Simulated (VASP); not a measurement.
Single-point calculation, with input and output: Al2O3

System: Al2O3 (P-6m2, 5 atoms in the cell).
Method: Kohn-Sham DFT of a periodic cell, PBE with D3(BJ), VASP PAW PBE potentials, recommended, no spin polarisation (VASP 6.6.1).

The structure derives from a Materials Project entry. It belongs to a series of runs on one base structure; here: conventional a = b = 2.8099 Å, c = 6.6396 A.

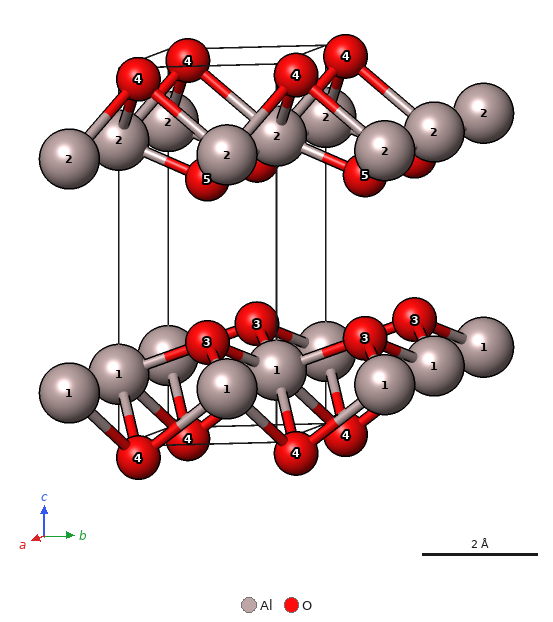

The structure (ball-and-stick view of the cell of the calculation, repeated 2 × 2 × 1, seen slightly off an axis; atoms are numbered from 1 in the order of the input). Near neighbours in the crystal (not all of them lie inside the picture): Al has 1 Al at 2.53 Å and 6 O at 1.74 to 2.06 Å; O has 3 Al at 1.74 Å; O has 6 Al at 2.06 Å.

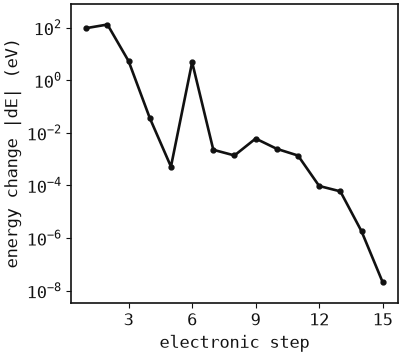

Convergence of the self-consistent field: energy change |dE| against the electronic step. It takes 15 electronic steps. The density is held fixed in the first few steps, and dE rises again when its update begins.

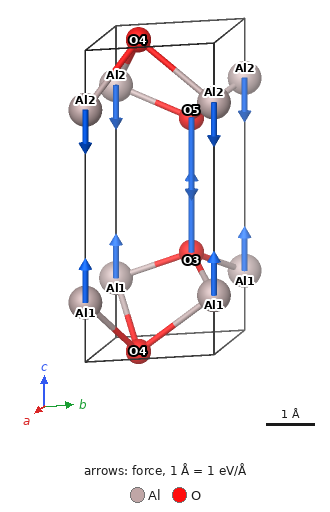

Forces on the atoms as blue arrows (ball-and-stick view of the cell of the calculation, seen slightly off an axis; atoms are numbered from 1 in the order of the input). The largest act on O3, O5 (1.77 eV/Å); Al1, Al2 (0.96 eV/Å). The geometry is not a stationary point of this energy.

The input that produced these results follows, with the program's output.

**INCAR**
```
PREC = Accurate
ENCUT = 520
EDIFF = 1E-6
ISMEAR = 0
SIGMA = 0.05
LREAL = F
LASPH = T
NELM = 100
ALGO = Fast
ISIF = 2
LWAVE = F
LCHARG = F
GGA = PE
IVDW = 12
NBANDS = 20
```

**KPOINTS**
```
Automatic mesh
0
Gamma
  9 9 4
```

**POSCAR**
```
Al2O3
1.0
    2.8099000000      0.0000000000      0.0000000000
   -1.4049500000      2.4334447821      0.0000000000
    0.0000000000      0.0000000000      6.6396000000
Al O
2 3
Direct
    0.0000000000      0.0000000000      0.1907358529
    0.0000000000      0.0000000000      0.8092641471
    0.3333333333      0.6666666667      0.2840924954
    0.6666666667      0.3333333333      0.0000000000
    0.3333333333      0.6666666667      0.7159075046
```

Launch command:
```bash
cat potpaw_PBE.64/Al/POTCAR potpaw_PBE.64/O/POTCAR > POTCAR
mpirun -np 1 vasp_std > vasp.out
```

**OSZICAR**
```
N       E                     dE             d eps       ncg     rms          rms(c)
DAV:   1     0.946867105384E+02    0.94687E+02   -0.13062E+04  1440   0.113E+03
DAV:   2    -0.351292203757E+02   -0.12982E+03   -0.12667E+03  1700   0.251E+02
DAV:   3    -0.403961904050E+02   -0.52670E+01   -0.52524E+01  1928   0.506E+01
DAV:   4    -0.404323839828E+02   -0.36194E-01   -0.36190E-01  1836   0.455E+00
DAV:   5    -0.404328984364E+02   -0.51445E-03   -0.51445E-03  1840   0.521E-01    0.135E+01
RMM:   6    -0.356112336202E+02    0.48217E+01   -0.11977E+01  1454   0.209E+01    0.404E+00
RMM:   7    -0.356134780143E+02   -0.22444E-02   -0.87142E-01  1682   0.557E+00    0.267E+00
RMM:   8    -0.356121091652E+02    0.13688E-02   -0.14716E-01  1636   0.320E+00    0.538E-01
RMM:   9    -0.356061019285E+02    0.60072E-02   -0.19378E-02  1829   0.908E-01    0.212E-01
RMM:  10    -0.356085403787E+02   -0.24385E-02   -0.17821E-02  1767   0.814E-01    0.267E-01
RMM:  11    -0.356071820123E+02    0.13584E-02   -0.28575E-03  1722   0.360E-01    0.343E-02
RMM:  12    -0.356072765702E+02   -0.94558E-04   -0.89227E-04  1798   0.212E-01    0.522E-02
RMM:  13    -0.356072174510E+02    0.59119E-04   -0.12918E-04  1842   0.748E-02    0.487E-03
RMM:  14    -0.356072192505E+02   -0.17996E-05   -0.17264E-05  1877   0.282E-02    0.501E-03
RMM:  15    -0.356072192712E+02   -0.20690E-07   -0.19928E-06  1479   0.985E-03
   1 F= -.36719551E+02 E0= -.36719551E+02  d E =-.585575E-20
```

**Parts of OUTCAR**
```
PREC = Accurate
   ENCUT = 520
   EDIFF = 1E-6
   ISMEAR = 0
   LREAL = F
   LASPH = T
   NELM = 100
   ISIF = 2
   GGA = PE
   IVDW = 12
 IVDW          = 12
 VDW_S6        =  1.00000000  s6, scaling of the dipole-dipole dispersion
 VDW_S8        =  0.78750002  s8, scaling of the dipole-quadrupole dispersion
 VDW_A1        =  0.42890000  a1, scaling of the critical radii
 VDW_A2        =  4.44070005  a2, offset of the critical radii
 VDW_RADIUS    = 50.20216178  two-body interaction cutoff (in Angstroms)
 VDW_CNRADIUS  = 21.16708996  CN, coordination number cutoff (in Angstroms)

 ion  position               nearest neighbor table
   1  0.000  0.000  0.191-   3 1.74   3 1.74   3 1.74   4 2.06   4 2.06   4 2.06   2 2.53
   2  0.000  0.000  0.809-   5 1.74   5 1.74   5 1.74   4 2.06   4 2.06   4 2.06   1 2.53
   3  0.333  0.667  0.284-   1 1.74   1 1.74   1 1.74
   4  0.667  0.333  0.000-   1 2.06   2 2.06   1 2.06   2 2.06   1 2.06   2 2.06
   5  0.333  0.667  0.716-   2 1.74   2 1.74   2 1.74

  LATTYP: Found a hexagonal cell.
 ALAT       =     2.8099000000
 C/A-ratio  =     2.3629310652

  Lattice vectors:

 A1 = (   2.8099000000,   0.0000000000,   0.0000000000)
 A2 = (  -1.4049500000,   2.4334447821,   0.0000000000)
 A3 = (   0.0000000000,   0.0000000000,   6.6396000000)

Analysis of symmetry for initial positions (statically):
=====================================================================
 Subroutine PRICEL returns:
 Original cell was already a primitive cell.

 Routine SETGRP: Setting up the symmetry group for a
 hexagonal supercell.

 Subroutine GETGRP returns: Found 12 space group operations
 (whereof 12 operations were pure point group operations)
 out of a pool of 24 trial point group operations.

The static configuration has the point symmetry D_3h.

Analysis of symmetry for dynamics (positions and initial velocities):
=====================================================================
 Subroutine PRICEL returns:
 Original cell was already a primitive cell.

 Routine SETGRP: Setting up the symmetry group for a
 hexagonal supercell.

 Subroutine GETGRP returns: Found 12 space group operations
 (whereof 12 operations were pure point group operations)
 out of a pool of 24 trial point group operations.

The dynamic configuration has the point symmetry D_3h.

 Subroutine INISYM returns: Found 12 space group operations
 (whereof 12 operations are pure point group operations),
 and found     1 'primitive' translations

----------------------------------------------------------------------------------------

                                     Primitive cell

  volume of cell :      45.3998

  direct lattice vectors                    reciprocal lattice vectors
     2.809900000  0.000000000  0.000000000     0.355884551  0.205470041  0.000000000
    -1.404950000  2.433444782  0.000000000     0.000000000  0.410940083  0.000000000
     0.000000000  0.000000000  6.639600000     0.000000000  0.000000000  0.150611483

  length of vectors
     2.809900000  2.809900000  6.639600000     0.410940083  0.410940083  0.150611483

  position of ions in fractional coordinates (direct lattice)
     0.000000000  0.000000000  0.190735853
     0.000000000  0.000000000  0.809264147
     0.333333333  0.666666667  0.284092495
     0.666666667  0.333333333  0.000000000
     0.333333333  0.666666667  0.715907505

  ion indices of the primitive-cell ions
   primitive index   ion index
                 1           1
                 2           2
                 3           3
                 4           4
                 5           5

----------------------------------------------------------------------------------------

 KPOINTS: Automatic mesh

Automatic generation of k-mesh.
 Grid dimensions read from file:
 generate k-points for:    9    9    4

 Generating k-lattice:

  Cartesian coordinates                     Fractional coordinates (reciprocal lattice)
     0.039542728  0.022830005  0.000000000     0.111111111  0.000000000  0.000000000
     0.000000000  0.045660009  0.000000000     0.000000000  0.111111111  0.000000000
     0.000000000  0.000000000  0.037652871     0.000000000  0.000000000  0.250000000

  Length of vectors
     0.045660009  0.045660009  0.037652871

  Shift w.r.t. Gamma in fractional coordinates (k-lattice)
     0.000000000  0.000000000  0.000000000

 Subroutine IBZKPT returns following result:
 ===========================================

 Found     36 irreducible k-points:

 Following reciprocal coordinates:
            Coordinates               Weight
  0.000000  0.000000  0.000000      1.000000
  0.111111  0.000000  0.000000      6.000000
  0.222222  0.000000  0.000000      6.000000
  0.333333 -0.000000  0.000000      6.000000
  0.444444  0.000000  0.000000      6.000000
  0.111111  0.111111  0.000000      6.000000
  0.222222  0.111111  0.000000     12.000000
  0.333333  0.111111  0.000000     12.000000
  0.444444  0.111111  0.000000      6.000000
  0.222222  0.222222  0.000000      6.000000
  0.333333  0.222222  0.000000     12.000000
  0.333333  0.333333  0.000000      2.000000
  0.000000  0.000000  0.250000      2.000000
  0.111111  0.000000  0.250000     12.000000
  0.222222  0.000000  0.250000     12.000000
  0.333333 -0.000000  0.250000     12.000000
  0.444444  0.000000  0.250000     12.000000
  0.111111  0.111111  0.250000     12.000000
  0.222222  0.111111  0.250000     24.000000
  0.333333  0.111111  0.250000     24.000000
  0.444444  0.111111  0.250000     12.000000
  0.222222  0.222222  0.250000     12.000000
  0.333333  0.222222  0.250000     24.000000
  0.333333  0.333333  0.250000      4.000000
 [... further k-points ...]
   k-points           NKPTS =     36   k-points in BZ     NKDIM =     36   number of bands    NBANDS=     20
   number of dos      NEDOS =    301   number of ions     NIONS =      5
   total plane-waves  NPLWV =  28800
   dimension x,y,z NGX =    24 NGY =   24 NGZ =   50
   dimension x,y,z NGXF=    48 NGYF=   48 NGZF=  100
   ions per type =               2   3
   NGX,Y,Z   is equivalent  to a cutoff of  14.20, 14.20, 12.52 a.u.
   NGXF,Y,Z  is equivalent  to a cutoff of  28.40, 28.40, 25.04 a.u.
 SYSTEM =  unknown system
   PREC   = accura    normal or accurate (medium, high low for compatibility)
   ISTART =      0    job   : 0-new  1-cont  2-samecut
   ICHARG =      2    charge: 1-file 2-atom 10-const
   ISPIN  =      1    spin polarized calculation?
   LNONCOLLINEAR =      F non collinear calculations
   LSORBIT =      F    spin-orbit coupling
   LASPH  =      T    aspherical Exc in radial PAW
   ENCUT  =  520.0 eV  38.22 Ry    6.18 a.u.   5.22  5.22 12.35*2*pi/ulx,y,z
   NELM   =    100;   NELMIN=  2; NELMDL= -5     # of ELM steps
   EDIFF  = 0.1E-05   stopping-criterion for ELM
   LREAL  =      F    real-space projection
   EDIFFG = 0.1E-04   stopping-criterion for IOM
   NSW    =      0    number of steps for IOM
   IBRION =     -1    ionic relax: 0-MD 1-quasi-New 2-CG
   NFREE  =      0    steps in history (QN), initial steepest desc. (CG)
   ISIF   =      2    stress and relaxation
   ISYM   =      2    0-nonsym 1-usesym 2-fastsym
   POTIM  = 0.5000    time-step for ionic-motion
   TEBEG  =    0.0;   TEEND  =   0.0 temperature during run
   PSTRESS=    0.0 pullay stress
   NELECT =      24.0000    total number of electrons
   NUPDOWN=      -1.0000    fix difference up-down
   EMIN   =  10.00;   EMAX   =-10.00  energy-range for DOS
   EFERMI =   0.00;   METHOD = LEGACY
   ISMEAR =     0;   SIGMA  =   0.05  broadening in eV -4-tet -1-fermi 0-gaus
   EFERMI_NEDOS =   21; number of points for ismear=-14 and -15
   IALGO  =     68    algorithm
   IMIX   =      4    mixing-type and parameters
     AMIX     =   0.40;   BMIX     =  1.00
     AMIX_MAG =   1.60;   BMIX_MAG =  1.00
  volume/ion in A,a.u.               =       9.08        61.27
  Fermi-wavevector in a.u.,A,eV,Ry     =   1.323713  2.501455 23.840346  1.752216
  Thomas-Fermi vector in A             =   2.453301
   LORBIT       =      0    0 simple, 1 ext, 2 COOP (PROOUT), +10 PAW based schemes
   GGA     = PE    functional components
   LHFCALC =     F    Hartree Fock is set to
   AEXX    =    0.0000 exact exchange contribution
   IVDW    =    12    specifies the selected vdW correction
   LEPSILON=     F    determine dielectric tensor
   LRPA    =     F    only Hartree local field effects (RPA)
 non-spin polarized calculation
 RMM-DIIS sequential band-by-band and
 Gauss-broadening in eV      SIGMA  =   0.05
  energy-cutoff  :      520.00
  volume of cell :       45.40
 maximum number of plane-waves:      1242
 NGX is ok and might be reduce to    24
   NGX = 11   NGY = 11   NGZ = 25

 number of electron      24.0000010 magnetization

 Free energy of the ion-electron system (eV)
  ---------------------------------------------------
  ext. energy  EPLUGINS =         0.00000000
  ---------------------------------------------------
  free energy    TOTEN  =       -35.60721927 eV

  energy without entropy =      -35.60721927  energy(sigma->0) =      -35.60721927

 E-fermi :   5.8414     XC(G=0): -11.0087     alpha+bet :-15.7616

 val. band max:        5.5281502930   @ k =   0.1111   0.1111   0.0000
 cond. band min:      10.3594525906   @ k =   0.0000   0.0000   0.0000
 fundamental gap:      4.8313022976
 Fermi energy:         5.8413541631

 k-point     1 :       0.0000    0.0000    0.0000
  band No.  band energies     occupation
      1     -14.9453      2.00000
      2     -12.9572      2.00000
      3     -11.7511      2.00000
      4      -0.1452      2.00000
      5       2.4289      2.00000
      6       2.8725      2.00000
      7       2.8725      2.00000
      8       3.7380      2.00000
      9       3.7380      2.00000
     10       4.1197      2.00000
     11       4.1197      2.00000
     12       5.4008      2.00000
     13      10.3595      0.00000
     14      13.1426      0.00000
     15      15.0489      0.00000
     16      18.2689      0.00000
     17      20.0523      0.00000
     18      20.0524      0.00000
     19      20.9610      0.00000
     20      21.4494      0.00000

 k-point     2 :       0.1111    0.0000    0.0000
  band No.  band energies     occupation
      1     -14.7721      2.00000
      2     -12.8294      2.00000
      3     -11.6992      2.00000
      4      -0.1127      2.00000
      5       1.6869      2.00000
      6       2.6924      2.00000
      7       3.0498      2.00000
      8       3.2082      2.00000
      9       3.5668      2.00000
     10       3.6459      2.00000
     11       4.0972      2.00000
     12       5.5223      2.00000
     13      11.0889      0.00000
     14      13.5668      0.00000
     15      15.5136      0.00000
     16      17.8922      0.00000
     17      19.2447      0.00000
     18      19.8477      0.00000
     19      20.4908      0.00000
     20      21.5132      0.00000

 k-point     3 :       0.2222    0.0000    0.0000
  band No.  band energies     occupation
      1     -14.2847      2.00000
      2     -12.4865      2.00000
      3     -11.5884      2.00000
      4      -0.2043      2.00000
      5       0.2852      2.00000
      6       2.1178      2.00000
      7       2.2978      2.00000
      8       2.4520      2.00000
      9       3.4227      2.00000
     10       3.5923      2.00000
     11       3.9979      2.00000
     12       5.4662      2.00000
     13      12.3728      0.00000
     14      14.3218      0.00000
     15      16.3273      0.00000
     16      17.1689      0.00000
     17      18.3091      0.00000
     18      18.7376      0.00000
     19      20.9622      0.00000
     20      21.4119      0.00000

 k-point     4 :       0.3333   -0.0000    0.0000
  band No.  band energies     occupation
      1     -13.5958      2.00000
      2     -12.0556      2.00000
      3     -11.5415      2.00000
      4      -1.1058      2.00000
      5      -0.7290      2.00000
      6       1.0234      2.00000
      7       1.9158      2.00000
      8       2.3638      2.00000
      9       3.1847      2.00000
     10       3.8492      2.00000
     11       3.9028      2.00000
     12       5.0982      2.00000
     13      12.9260      0.00000
     14      14.8212      0.00000
     15      16.1896      0.00000
     16      16.6827      0.00000
     17      18.4981      0.00000
     18      18.6057      0.00000
     19      20.6935      0.00000
     20      21.1826      0.00000

 k-point     5 :       0.4444    0.0000    0.0000
  band No.  band energies     occupation
      1     -12.9704      2.00000
      2     -11.7438      2.00000
      3     -11.6502      2.00000
      4      -1.9512      2.00000
      5      -1.2542      2.00000
      6       0.3818      2.00000
      7       1.6920      2.00000
      8       2.6930      2.00000
      9       3.0373      2.00000
     10       3.7425      2.00000
     11       4.1042      2.00000
     12       4.6618      2.00000
     13      12.9270      0.00000
     14      14.6695      0.00000
     15      15.8107      0.00000
     16      17.1285      0.00000
     17      18.2284      0.00000
     18      18.8098      0.00000
     19      20.7361      0.00000
     20      21.3577      0.00000

 [... the levels of 18 k-points are left out ...]

 k-point    24 :       0.3333    0.3333    0.2500
  band No.  band energies     occupation
      1     -12.5048      2.00000
      2     -11.6844      2.00000
      3     -11.5621      2.00000
      4      -1.5894      2.00000
      5      -0.7802      2.00000
      6      -0.2124      2.00000
      7       0.9009      2.00000
      8       1.1015      2.00000
      9       2.0485      2.00000
     10       3.6511      2.00000
     11       3.8675      2.00000
     12       5.2604      2.00000
     13      15.0371      0.00000
     14      16.0857      0.00000
     15      17.4000      0.00000
     16      17.4220      0.00000
     17      18.3786      0.00000
     18      19.0949      0.00000
     19      19.7816      0.00000
     20      20.0608      0.00000

 [... further k-points ...]

------------------------ aborting loop because EDIFF is reached ----------------------------------------

 Edisp (eV)   -1.11233

 E8    (eV) :    -0.4208

  FORCE on cell =-STRESS in cart. coord.  units (eV):
  Direction    XX          YY          ZZ          XY          YZ          ZX
  --------------------------------------------------------------------------------------
  -------------------------------------------------------------------------------------
  Total       6.43332     6.43332    10.19019     0.00000     0.00000    -0.00000
  in kB     227.03444   227.03444   359.61549     0.00000     0.00000    -0.00000
  external pressure =      271.23 kB  Pullay stress =        0.00 kB

 VOLUME and BASIS-vectors are now :
 -----------------------------------------------------------------------------
  energy-cutoff  :      520.00
  volume of cell :       45.40
      direct lattice vectors                 reciprocal lattice vectors
     2.809900000  0.000000000  0.000000000     0.355884551  0.205470041  0.000000000
    -1.404950000  2.433444782  0.000000000     0.000000000  0.410940083  0.000000000
     0.000000000  0.000000000  6.639600000     0.000000000  0.000000000  0.150611483

 POSITION                                       TOTAL-FORCE (eV/Angst)
 -----------------------------------------------------------------------------------
      0.00000      0.00000      1.26641         0.000000     -0.000000      0.956063
      0.00000      0.00000      5.37319        -0.000000     -0.000000     -0.956063
     -0.00000      1.62230      1.88626        -0.000000      0.000000      1.772128
      1.40495      0.81115      0.00000         0.000000      0.000000      0.000000
     -0.00000      1.62230      4.75334        -0.000000      0.000000     -1.772128
 -----------------------------------------------------------------------------------
    total drift:                                0.000000     -0.000000      0.000000

  FREE ENERGIE OF THE ION-ELECTRON SYSTEM (eV)
  ---------------------------------------------------
  free  energy   TOTEN  =       -36.7195512067 eV

  energy  without entropy=      -36.7195512067  energy(sigma->0) =      -36.71955121
```

**CONTCAR**
```
Al2O3
   1.00000000000000
     2.8098999999999998    0.0000000000000000    0.0000000000000000
    -1.4049499999999999    2.4334447821000000    0.0000000000000000
     0.0000000000000000    0.0000000000000000    6.6395999999999997
  Al              O
     2     3
Direct
     0.0000000000000000    0.0000000000000000    0.1907358528999978
     0.0000000000000000    0.0000000000000000    0.8092641471000022
     0.3333333332999970    0.6666666667000030    0.2840924954000030
     0.6666666667000030    0.3333333332999970    0.0000000000000000
     0.3333333332999970    0.6666666667000030    0.7159075045999970

  0.00000000E+00  0.00000000E+00  0.00000000E+00
  0.00000000E+00  0.00000000E+00  0.00000000E+00
  0.00000000E+00  0.00000000E+00  0.00000000E+00
  0.00000000E+00  0.00000000E+00  0.00000000E+00
  0.00000000E+00  0.00000000E+00  0.00000000E+00
```

**Key numbers**

| quantity | value |
| --- | --- |
| outcome | converged |
| space group (tolerance 0.01 Å) | P-6m2 (187) |
| electrons treated | 24 |
| free energy | −36.7196 eV |
| dispersion energy | −1.1123 eV |
| Fermi energy | 5.841 eV |
| gap on the k-point mesh | 4.83 eV |
| pressure | 27.12 GPa |
| largest force (length of the vector) | 1.772 eV/Å |
| hardware | 1 thread of AMD EPYC (Zen 5), 450 GiB of memory available, shared host |
| wall time | 26 s |
| peak memory | 0.15 GiB |

**Notes**

The cell is under a pressure of 27 GPa at this level, so it is not at its volume of zero pressure.
